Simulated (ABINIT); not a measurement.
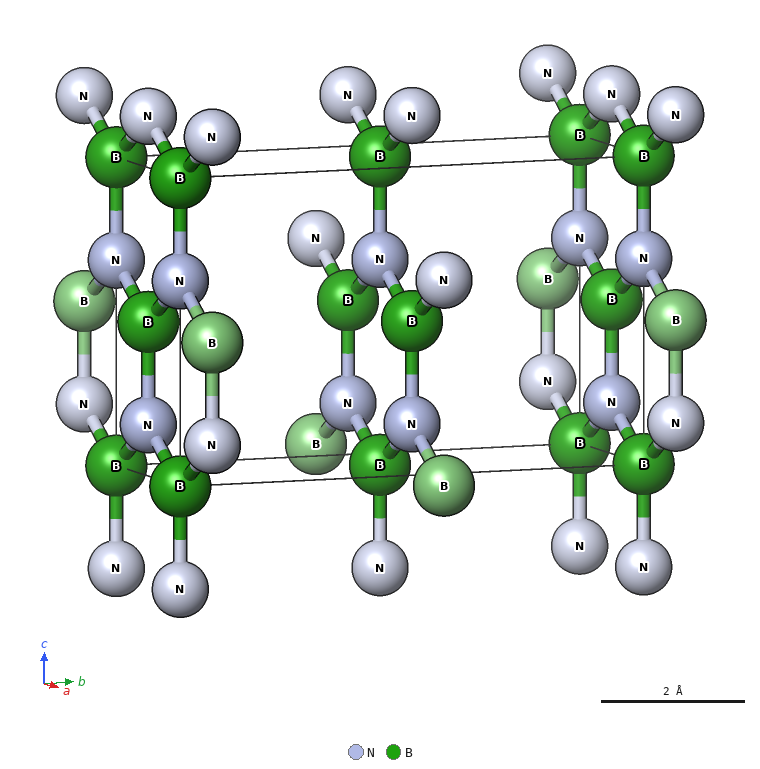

**Figure 1.** The input geometry (ball-and-stick view of the cell 4 times as large as that of the calculation, set on its symmetry axes, seen slightly off an axis; neighbours outside the cell are drawn fainter). Near neighbours in the crystal (not all of them lie inside the picture): N has 3 B at 1.45 to 1.46 Å; B has 3 N at 1.45 to 1.46 Å.

## Geometry relaxation, with input and output: BN (part 1 of 2)

BN (Fmm2, 2 atoms in the cell), computed with Kohn-Sham DFT of a periodic cell, PBE, JTH PAW PBE v2.0, no spin polarisation (ABINIT 10.8.3).

The structure derives from a Materials Project entry. The geometry was changed: uniaxial strain of 1 %.

### What the program printed
```
.Version 10.8.3 of ABINIT
 Symmetries : space group Fm m 2 (# 42); Bravais oF (face-center ortho.)
================================================================================
 Values of the parameters that define the memory need of the present run
     intxc =       0    ionmov =       2      iscf =      17    lmnmax =       8
     lnmax =       4     mgfft =      36  mpssoang =       2    mqgrid =    3001
     natom =       2  nloc_mem =       2    nspden =       1   nspinor =       1
    nsppol =       1      nsym =       4    n1xccc =       1    ntypat =       2
    occopt =       3   xclevel =       2
       mpw =         845          nfft =       46656          nkpt =          95
 PAW method is used; the additional fine FFT grid is defined by:
   mgfftf=        50    nfftf =    125000
================================================================================
================================================================================

--------------------------------------------------------------------------------
------------- Echo of variables that govern the present computation ------------
--------------------------------------------------------------------------------
 -outvars: echo values of preprocessed input variables --------
            acell      1.0000000000E+00  1.0000000000E+00  1.0000000000E+00 Bohr
              amu      1.40067400E+01  1.08110000E+01
          chkprim           0
      chksymtnons           0
             ecut      2.60000000E+01 Hartree
           enunit           2
           ionmov           2
                       outvar_i_n : Printing only first  50 k-points.
              ixc          11
                       outvar_i_n : Printing only first  50 k-points.
         kptrlatt        8    0    0      0    8    0      0    0    8
          kptrlen      3.78438700E+01
            natom           2
            nband           8
            ngfft          36      36      36
          ngfftdg          50      50      50
             nkpt          95
            nstep         100
             nsym           4
            ntime          60
           ntypat           2
                       prtocc : prtvol=0, do not print more k-points.
           occopt           3
        pawecutdg      4.80000000E+01 Hartree
          pawovlp     -1.0000000000E+00
         pawxcdev           0
           prtden           0
        prtebands           0
           prteig           0
            prtwf           0
            rprim      0.0000000000E+00  6.6051896378E+00  4.1342523966E+00
                       2.3652418778E+00  0.0000000000E+00  4.1342523966E+00
                       2.3652418778E+00  6.6051896378E+00  0.0000000000E+00
          spgroup          42
           tolmxf      2.00000000E-04
           tolsym      1.00000000E-06
           tolvrs      1.00000000E-09
           tsmear      1.83746611E-03 Hartree
            typat      1  2
           useylm           1
                       outvars : Printing only first  50 k-points.
           xangst      1.2516320992E+00  3.4953158276E+00  2.9169358060E+00
                       1.2516320992E+00  3.4953158276E+00  2.1286830641E-04
            xcart      2.3652418778E+00  6.6051896378E+00  5.5122098002E+00
                       2.3652418778E+00  6.6051896378E+00  4.0226280000E-04
             xred      6.6665134000E-01  6.6665134000E-01  3.3334866000E-01
                       4.8650005057E-05  4.8650005057E-05  9.9995134999E-01
            znucl        7.00000    5.00000

================================================================================

 chkinp: Checking input parameters for consistency.

================================================================================
== DATASET  1 ==================================================================

--- !DatasetInfo
iteration_state: {dtset: 1, }
dimensions: {natom: 2, nkpt: 95, mband: 8, nsppol: 1, nspinor: 1, nspden: 1, mpw: 845, }
cutoff_energies: {ecut:  26.0, pawecutdg:  48.0, }
electrons: {nelect:   8.00000000E+00, charge:   0.00000000E+00, occopt:   3.00000000E+00, tsmear:   1.83746611E-03, }
meta: {optdriver: 0, ionmov: 2, optcell: 0, iscf: 17, paral_kgb: 0, }
...

 Exchange-correlation functional for the present dataset will be:
  GGA: Perdew-Burke-Ernzerhof functional - ixc=11
  J.P.Perdew, K.Burke, M.Ernzerhof, PRL 77, 3865 (1996)

 Real(R)+Recip(G) space primitive vectors, cartesian coordinates (Bohr,Bohr^-1):
 R(1)=  0.0000000  6.6051896  4.1342524  G(1)= -0.2113949  0.0756981  0.1209409
 R(2)=  2.3652419  0.0000000  4.1342524  G(2)=  0.2113949 -0.0756981  0.1209409
 R(3)=  2.3652419  6.6051896  0.0000000  G(3)=  0.2113949  0.0756981 -0.1209409
 Unit cell volume ucvol=  1.2917778E+02 bohr^3
 Angles (23,13,12)=  8.03626629E+01  3.70576375E+01  6.25796997E+01 degrees

 Coarse grid specifications (used for wave-functions):

 getcut: wavevector=  0.0000  0.0000  0.0000  ngfft=  36  36  36
         ecut(hartree)=     26.000   => boxcut(ratio)=   2.01279

 Fine grid specifications (used for densities):

 getcut: wavevector=  0.0000  0.0000  0.0000  ngfft=  50  50  50
         ecut(hartree)=     48.000   => boxcut(ratio)=   2.05740

--- Pseudopotential description ------------------------------------------------
- pspini: atom type   1  psp file is ./N.GGA_PBE-JTH.xml
 Pseudopotential format is: paw10
 basis_size (lnmax)=  4 (lmn_size=  8), orbitals=   0   0   1   1
 Spheres core radius: rc_sph= 1.20497474
 Shapefunction is SIN type: shapef(r)=[sin(pi*r/rshp)/(pi*r/rshp)]**2
 Radius for shape functions =  1.00243812
 Compensation charge density is not taken into account in XC energy/potential

- pspini: atom type   2  psp file is ./B.GGA_PBE-JTH.xml
 Pseudopotential format is: paw10
 basis_size (lnmax)=  4 (lmn_size=  8), orbitals=   0   0   1   1
 Spheres core radius: rc_sph= 1.70616958
 Shapefunction is SIN type: shapef(r)=[sin(pi*r/rshp)/(pi*r/rshp)]**2
 Radius for shape functions =  1.40269776
 Compensation charge density is not taken into account in XC energy/potential

   5.83076110E+01                                ecore*ucvol(ha*bohr**3)
--------------------------------------------------------------------------------

================================================================================

=== [ionmov= 2] Broyden-Fletcher-Goldfarb-Shanno method (forces)
================================================================================

--- Iteration: ( 1/60) Internal Cycle: (1/1)
--------------------------------------------------------------------------------

---SELF-CONSISTENT-FIELD CONVERGENCE--------------------------------------------

--- !BeginCycle
iteration_state: {dtset: 1, itime: 1, icycle: 1, }
solver: {iscf: 17, nstep: 100, nline: 4, wfoptalg: 10, }
tolerances: {tolvrs: 1.00E-09, }
...

     iter   Etot(hartree)      deltaE(h)  residm     nres2
 ETOT  1  -13.025108529532    -1.303E+01 1.086E-01 6.869E+01
 ETOT  2  -12.991039510732     3.407E-02 2.494E-02 1.422E+01
 ETOT  3  -12.984443709255     6.596E-03 1.178E-03 1.349E+00
 ETOT  4  -12.983276319566     1.167E-03 1.151E-03 5.256E-02
 ETOT  5  -12.983397813258    -1.215E-04 1.240E-04 2.176E-02
 ETOT  6  -12.983430122460    -3.231E-05 9.756E-05 6.070E-04
 ETOT  7  -12.983432475949    -2.353E-06 6.945E-05 5.711E-05
 ETOT  8  -12.983432689877    -2.139E-07 6.226E-05 2.165E-06
 ETOT  9  -12.983432693908    -4.031E-09 7.395E-05 5.593E-08
 ETOT 10  -12.983432694038    -1.297E-10 6.441E-05 4.797E-09
 ETOT 11  -12.983432694046    -8.258E-12 7.531E-05 6.690E-11

 At SCF step   11       nres2   =  6.69E-11 < tolvrs=  1.00E-09 =>converged.

 Cartesian components of stress tensor (hartree/bohr^3)
  sigma(1 1)= -8.90821847E-05  sigma(3 2)=  0.00000000E+00
  sigma(2 2)= -6.46860265E-05  sigma(3 1)=  0.00000000E+00
  sigma(3 3)=  1.46153513E-04  sigma(2 1)=  0.00000000E+00

--- !ResultsGS
iteration_state: {dtset: 1, itime: 1, icycle: 1, }
comment   : Summary of ground state results
lattice_vectors:
- [  0.0000000,   6.6051896,   4.1342524, ]
- [  2.3652419,   0.0000000,   4.1342524, ]
- [  2.3652419,   6.6051896,   0.0000000, ]
lattice_lengths: [   7.79234,    4.76303,    7.01590, ]
lattice_angles: [ 80.363,  37.058,  62.580, ] # degrees, (23, 13, 12)
lattice_volume:   1.2917778E+02
convergence: {deltae: -8.258E-12, res2:  6.690E-11, residm:  7.531E-05, diffor: null, }
etotal    :  -1.29834327E+01
entropy   :   0.00000000E+00
fermie    :   1.51849997E-01
cartesian_stress_tensor: # hartree/bohr^3
- [ -8.90821847E-05,   0.00000000E+00,   0.00000000E+00, ]
- [  0.00000000E+00,  -6.46860265E-05,   0.00000000E+00, ]
- [  0.00000000E+00,   0.00000000E+00,   1.46153513E-04, ]
pressure_GPa:   7.4677E-02
xred      :
- [  6.6665E-01,   6.6665E-01,   3.3335E-01,  N]
- [  4.8650E-05,   4.8650E-05,   9.9995E-01,  B]
cartesian_forces: # hartree/bohr
- [ -3.72092119E-20,  -1.33367399E-20,   2.03154948E-03, ]
- [  3.72092119E-20,   1.33367399E-20,  -2.03154948E-03, ]
force_length_stats: {min:   2.03154948E-03, max:   2.03154948E-03, mean:   2.03154948E-03, }
...

 Integrated electronic density in atomic spheres:
 ------------------------------------------------
 Atom  Sphere_radius  Integrated_density
    1        1.20497          2.70787198
    2        1.70617          2.20293602

---OUTPUT-----------------------------------------------------------------------

 Cartesian coordinates (xcart) [bohr]
  2.36524187780000E+00  6.60518963780000E+00  5.51220980020000E+00
  2.36524187780000E+00  6.60518963780000E+00  4.02262800000000E-04
 Reduced coordinates (xred)
  6.66651340002032E-01  6.66651340002032E-01  3.33348659997969E-01
  4.86500050566013E-05  4.86500050566710E-05  9.99951349994944E-01
 Cartesian forces (fcart) [Ha/bohr]; max,rms= 2.03155E-03 1.17292E-03 (free atoms)
 -3.72092119257558E-20 -1.33367398528759E-20  2.03154947683365E-03
  3.72092119257558E-20  1.33367398528759E-20 -2.03154947683365E-03
 Gradient of E wrt nuclear positions in reduced coordinates (gred)
 -8.39893829341100E-03 -8.39893829341100E-03  1.76100482164983E-19
  8.39893829341100E-03  8.39893829341100E-03 -1.76100482164983E-19
 Total energy (etotal) [Ha]= -1.29834326940459E+01

--- Iteration: ( 2/60) Internal Cycle: (1/1)
--------------------------------------------------------------------------------

---SELF-CONSISTENT-FIELD CONVERGENCE--------------------------------------------

--- !BeginCycle
iteration_state: {dtset: 1, itime: 2, icycle: 1, }
solver: {iscf: 17, nstep: 100, nline: 4, wfoptalg: 10, }
tolerances: {tolvrs: 1.00E-09, }
...

     iter   Etot(hartree)      deltaE(h)  residm     nres2
 ETOT  1  -12.983442321538    -1.298E+01 6.403E-05 1.104E-02
 ETOT  2  -12.983437563384     4.758E-06 6.068E-05 5.702E-04
 ETOT  3  -12.983437523085     4.030E-08 2.985E-05 4.021E-05
 ETOT  4  -12.983437555971    -3.289E-08 5.558E-05 5.207E-06
 ETOT  5  -12.983437576053    -2.008E-08 2.589E-05 1.880E-06
 ETOT  6  -12.983437575339     7.141E-10 4.823E-05 5.445E-08
 ETOT  7  -12.983437577366    -2.027E-09 2.180E-05 2.531E-08
 ETOT  8  -12.983437577254     1.118E-10 4.025E-05 3.207E-09
 ETOT  9  -12.983437577229     2.511E-11 1.775E-05 4.101E-11

 At SCF step    9       nres2   =  4.10E-11 < tolvrs=  1.00E-09 =>converged.

 Cartesian components of stress tensor (hartree/bohr^3)
  sigma(1 1)= -8.16878862E-05  sigma(3 2)=  0.00000000E+00
  sigma(2 2)= -6.47594879E-05  sigma(3 1)=  0.00000000E+00
  sigma(3 3)=  1.39824494E-04  sigma(2 1)=  0.00000000E+00
```

Command: `abinit run.abi > log 2>&1`.
